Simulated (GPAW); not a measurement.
System: HgSe, space group F-43m (No. 216).

Starting cell:
```
CELL_PARAMETERS angstrom
0.00000 3.03900 3.03900
3.03900 0.00000 3.03900
3.03900 3.03900 0.00000
ATOMIC_POSITIONS crystal
Hg 0.00000 0.00000 0.00000
Se 0.75000 0.75000 0.75000
```

Computed with GPAW 26.7.0: PAW DFT in plane waves, on a grid or in atomic orbitals, no spin polarisation; energies at scaled volumes of the given cell, shape and fractions fixed, counted from the fit's minimum, third-order Birch-Murnaghan fit. Level: r2SCAN with D4.

```tsv
setting	value
k mesh	6×6×6
occupations	Fermi–Dirac
smearing width	0.05 eV
potentials	GPAW PAW data sets (gpaw data 1.2.1)
wave cutoff	600 eV
program settings	basis pw
```

What does the calculation give for the energy and pressure against volume? The volume takes the values 26.38, 26.94, 27.51, 28.07, 28.63, 29.19, 29.75 Å³/atom.

A third-order Birch–Murnaghan fit gives V0 = 29.51 Å³/atom, B0 = 51.5 GPa and B′ = 4.8. The energy falls from 66.17 meV/atom at volume 26.38 Å³/atom to 0.31 meV/atom at 29.75 Å³/atom. The pressure falls from 7.51 GPa at volume 26.38 Å³/atom to −0.44 GPa at 29.75 Å³/atom, and changes sign near 29.50 Å³/atom.

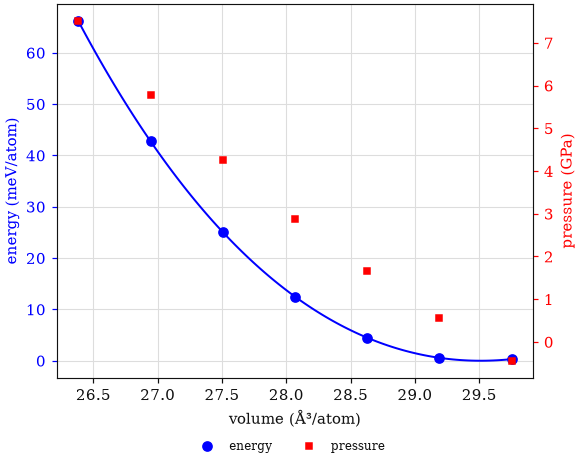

Limits of the calculation: the fit and the printed pressures don't fully agree, or the minimum lies near the end of the range; spin-orbit coupling left out, heavy elements.

Time and hardware: the r2SCAN+D4 equation of state behind this (2 atoms in its input) took 2.9 min on one thread of Intel Xeon Platinum 8488C (Sapphire Rapids). The host was shared with other jobs.
